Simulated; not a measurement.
# YSi$_{2}$: a changed input and its effect

System: YSi$_{2}$ (P6/mmm, 3 atoms in the cell).
Method of the first run: DFT PBE, scalar-relativistic, plane waves, PAW, no spin polarisation.

The structure derives from an entry of the Crystallography Open Database. Text and figures count atoms from 1; the logs count them from 0 in places.

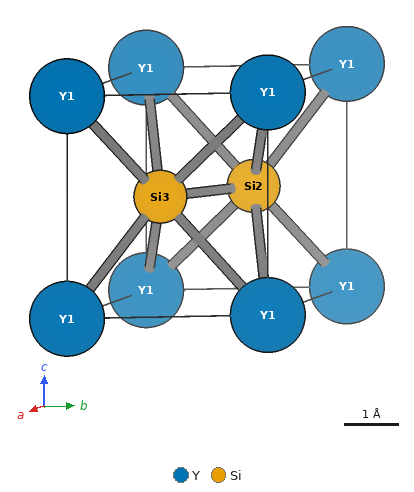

**Figure 1.** The input geometry (ball-and-stick view of the cell of the calculation, seen slightly off an axis; atoms are numbered from 1 in the order of the input).

**Input file, the first run**
```yaml
crystal:
  lattice:
    - [3.788369058, 0.0, 0.0]
    - [-1.8941845289, 3.2808238431, 0.0]
    - [0.0, 0.0, 4.2191982]
  atoms:
    - { symbol: "Y", position: [0.0, 0.0, 0.0] }
    - { symbol: Si, position: [0.3333333333, 0.6666666667, 0.5] }
    - { symbol: Si, position: [0.6666666667, 0.3333333333, 0.5] }
basis:
  ecutwfc: 420
kpoints:
  mp_grid: { grid: [12, 12, 10] }
hamiltonian:
  xc: pbe
scf:
  occupations: { method: gaussian, width: 0.1 }
output:
  forces: true
  stress: true
  eigenvalues: true
```

Command:
```bash
dft run input.yaml --threads 1 --pin off --max-ram 1331MiB --backend cpu --events-out ev --progress --plain --runs-dir out
```

Hardware: 1 thread of an x86-64 CPU, shared host.

**Output, shortened to warnings, some set-up lines, iterations and results (the first run)**
```
Basis set: ecut = 420 eV, 1011 PW (Γ), exchange–correlation on 54×54×60 points (8 copies of the dense FFT grid, shifted against one another)
Symmetry: 24 space group operations
k-points: 114 of 1440
Initial density: superposition of atomic densities (neutral atoms: chi_scale 0, normalization atom), corrected by the library's trained network
[...]
SCF iter   1: F=—  HF=-5121.400608 eV  |F-HF|=—  |Δ(HF+E_count)|=         —  Δρ=1.67e-3  dr2=1.10e-3  ethr=1.77e-3  ⟨swp⟩=5.1  Hψ=9299  notcnv=0
SCF iter   2: F=—  HF=-5121.400262 eV  |F-HF|=—  |Δ(HF+E_count)|=   3.46e-4  Δρ=1.04e-3  dr2=4.83e-4  ethr=5.78e-6  ⟨swp⟩=2.0  Hψ=3114  notcnv=0
SCF iter   3: F=—  HF=-5121.400486 eV  |F-HF|=—  |Δ(HF+E_count)|=   2.23e-4  Δρ=5.94e-4  dr2=6.86e-4  ethr=2.54e-6  ⟨swp⟩=2.1  Hψ=2227  notcnv=0
SCF iter   4: F=—  HF=-5121.400298 eV  |F-HF|=—  |Δ(HF+E_count)|=   1.88e-4  Δρ=1.38e-4  dr2=2.57e-5  ethr=2.54e-6  ⟨swp⟩=2.1  Hψ=2025  notcnv=0
SCF iter   5: F=—  HF=-5121.400297 eV  |F-HF|=—  |Δ(HF+E_count)|=   2.04e-7  Δρ=2.99e-5  dr2=2.36e-7  ethr=1.35e-7  ⟨swp⟩=2.1  Hψ=2105  notcnv=0
SCF iter   6: F=—  HF=-5121.400298 eV  |F-HF|=—  |Δ(HF+E_count)|=   2.20e-7  Δρ=1.55e-5  dr2=4.18e-7  ethr=5.26e-10  ⟨swp⟩=6.5  Hψ=7753  notcnv=0
SCF iter   7: F=-5121.400298 eV  HF=-5121.400298 eV  |F-HF|=5.23e-10  |Δ(HF+E_count)|=   1.13e-7  Δρ=1.43e-6  dr2=1.05e-9  ethr=5.26e-10  ⟨swp⟩=2.7  Hψ=5450  notcnv=0
SCF 1 converged in 7 iterations: F = -5121.400298 eV  dr2 = 1.05e-9
SCF converged after 7 iterations
Free energy (F): -5121.400298 eV
Harris-Foulkes:  -5121.400298 eV  (|F-HF|=5.23e-10)
Internal energy: -5121.391642 eV  (E = F + TS)
E sigma→0 (E₀):  -5121.395970 eV
Entropy (-TS):   -0.008655 eV (-2.885 meV/atom)
Fermi energy:    12.273337 eV
--- Per-component energies (eV) ---
  E_band       = -47.119402
  E_kinetic    = 397.313775
  E_local      = -566.661789  (includes V_loc(G=0)·N_el)
  E_nonlocal   = 103.059048
  E_hartree    = 188.879448
  E_xc         = -289.208504
  E_vxc        = -299.981445  (∫ρ·V_xc dr)
  E_paw        = -3851.505869  (= ΣΔE_a)
  E_vpaw       = -58.608024  (= ΣTr[D̂ρ^β])
  E_aug_tail   = 0.000016  (compensation charges beyond the density's cutoff)
  E_ewald      = -1103.267767
  E_smearing   = -0.008655  (= −TS)
  E_closure    = -0.000000  (closes the sum)
  Σ components = -5121.400298   (vs F -5121.400298, Δ=0.00e0)
--- Forces (eV/Å), atoms counted from 1 ---
  atom   1  Y      0.00000000     0.00000000     0.00000000
  atom   2  Si    -0.00000000     0.00000000     0.00000000
  atom   3  Si     0.00000000    -0.00000000     0.00000000
  max |Σ_I F_I| component: 1.85e-17 eV/Å
--- Stress (GPa, compression-positive) ---
       21.743956       0.000000       0.000000
       -0.000000      21.743956       0.000000
        0.000000       0.000000      -0.888391
  P = ⅓ Tr σ = 14.1998 GPa (141.998 kbar)
```

For the second run the input was changed thus:
```diff
-    - [3.788369058, 0.0, 0.0]
-    - [-1.8941845289, 3.2808238431, 0.0]
-    - [0.0, 0.0, 4.2191982]
+    - [3.8300011707, 0.0, 0.0]
+    - [-1.9150005853, 3.3168783103, 0.0]
+    - [0.0, 0.0, 4.14]
-  mp_grid: { grid: [12, 12, 10] }
+  mp_grid: { grid: [6, 6, 4] }
```

How does the second run compare with the first run?

With the same functional and potentials, the second run lies 59.3 meV per atom lower (other lines of the input change too). The pressure goes from 14.20 to 12.63 GPa. The volume per atom goes from 17.48 to 17.53 Å³. The SCF takes 6 iterations against 7. The irreducible k-points go from 114 to 21. The plane waves at Γ go from 1011 to 1033.

**Output, shortened to warnings, some set-up lines, iterations and results (the second run)**
```
Basis set: ecut = 420 eV, 1033 PW (Γ), exchange–correlation on 54×54×60 points (8 copies of the dense FFT grid, shifted against one another)
Symmetry: 24 space group operations
k-points: 21 of 144
Initial density: superposition of atomic densities (neutral atoms: chi_scale 0, normalization atom), corrected by the library's trained network
[...]
SCF iter   1: F=—  HF=-5121.578704 eV  |F-HF|=—  |Δ(HF+E_count)|=         —  Δρ=1.24e-3  dr2=1.05e-3  ethr=1.77e-3  ⟨swp⟩=5.1  Hψ=1687  notcnv=0
SCF iter   2: F=—  HF=-5121.578288 eV  |F-HF|=—  |Δ(HF+E_count)|=   4.16e-4  Δρ=6.50e-4  dr2=2.45e-4  ethr=5.52e-6  ⟨swp⟩=2.0  Hψ=618  notcnv=0
SCF iter   3: F=—  HF=-5121.578264 eV  |F-HF|=—  |Δ(HF+E_count)|=   2.45e-5  Δρ=3.42e-4  dr2=2.70e-5  ethr=1.29e-6  ⟨swp⟩=2.3  Hψ=411  notcnv=0
SCF iter   4: F=—  HF=-5121.578307 eV  |F-HF|=—  |Δ(HF+E_count)|=   4.27e-5  Δρ=8.86e-5  dr2=2.49e-6  ethr=1.42e-7  ⟨swp⟩=2.1  Hψ=460  notcnv=0
SCF iter   5: F=—  HF=-5121.578308 eV  |F-HF|=—  |Δ(HF+E_count)|=   1.70e-6  Δρ=1.73e-5  dr2=1.58e-7  ethr=1.31e-8  ⟨swp⟩=2.7  Hψ=458  notcnv=0
SCF iter   6: F=-5121.578308 eV  HF=-5121.578308 eV  |F-HF|=5.72e-9  |Δ(HF+E_count)|=   1.74e-8  Δρ=2.17e-6  dr2=7.49e-9  ethr=5.26e-10  ⟨swp⟩=4.8  Hψ=984  notcnv=0
SCF 1 converged in 6 iterations: F = -5121.578308 eV  dr2 = 7.49e-9
SCF converged after 6 iterations
Free energy (F): -5121.578308 eV
Harris-Foulkes:  -5121.578308 eV  (|F-HF|=5.72e-9)
Internal energy: -5121.570562 eV  (E = F + TS)
E sigma→0 (E₀):  -5121.574435 eV
Entropy (-TS):   -0.007746 eV (-2.582 meV/atom)
Fermi energy:    12.458675 eV
--- Per-component energies (eV) ---
  E_band       = -47.657581
  E_kinetic    = 396.520256
  E_local      = -567.707547  (includes V_loc(G=0)·N_el)
  E_nonlocal   = 102.795585
  E_hartree    = 189.470095
  E_xc         = -288.985334
  E_vxc        = -299.689966  (∫ρ·V_xc dr)
  E_paw        = -3851.389482  (= ΣΔE_a)
  E_vpaw       = -58.516674  (= ΣTr[D̂ρ^β])
  E_aug_tail   = 0.000015  (compensation charges beyond the density's cutoff)
  E_ewald      = -1102.274150
  E_smearing   = -0.007746  (= −TS)
  E_closure    = 0.000000  (closes the sum)
  Σ components = -5121.578308   (vs F -5121.578308, Δ=0.00e0)
--- Forces (eV/Å), atoms counted from 1 ---
  atom   1  Y      0.00000000    -0.00000000    -0.00000000
  atom   2  Si    -0.00000000    -0.00000000    -0.00000000
  atom   3  Si     0.00000000     0.00000000     0.00000000
  max |Σ_I F_I| component: 3.70e-17 eV/Å
--- Stress (GPa, compression-positive) ---
       18.237126       0.000000      -0.000000
        0.000000      18.237126      -0.000000
       -0.000000      -0.000000       1.403725
  P = ⅓ Tr σ = 12.6260 GPa (126.260 kbar)
```

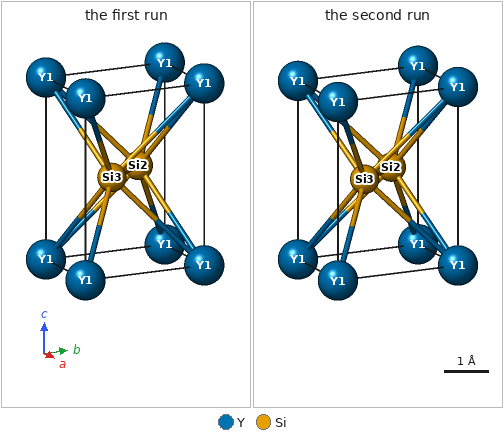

**Figure 2.** The two input geometries at one scale (ball-and-stick view of the cell of the calculation, seen slightly off an axis). No atom moves by more than 0.005 Å relative to the cell. Cell: a = b 3.788 → 3.830 Å (+1.1 %), c 4.219 → 4.140 Å (−1.9 %). Volume +0.3 %. Among the contacts that change: Si2–Si3 2.187 → 2.211 Å, Y1–Si2 3.039 → 3.029 Å.

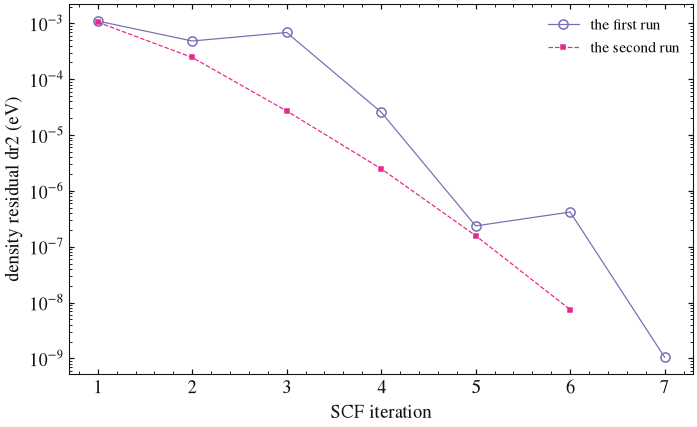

**Figure 3.** Convergence of the two runs: density residual dr2 against the SCF iteration. The first run takes 7 iterations in all, and the second run takes 6.

**The two runs side by side**

| quantity | the first run | the second run |
| --- | --- | --- |
| outcome | converged | converged |
| free energy per atom (eV) | −1707.1334 | −1707.1928 |
| energy per atom, smearing taken to zero (eV) | −1707.1320 | −1707.1915 |
| gap on the mesh (eV) | 0.00 | 0.00 |
| pressure (GPa) | 14.20 | 12.63 |
| volume per atom (Å³) | 17.48 | 17.53 |
| largest force (eV/Å) | 0.000 | 0.000 |
| SCF iterations | 7 | 6 |
| irreducible k-points | 114 | 21 |
| plane waves at Γ | 1011 | 1033 |
| wall time (shared host) | 11 s | 2.5 s |
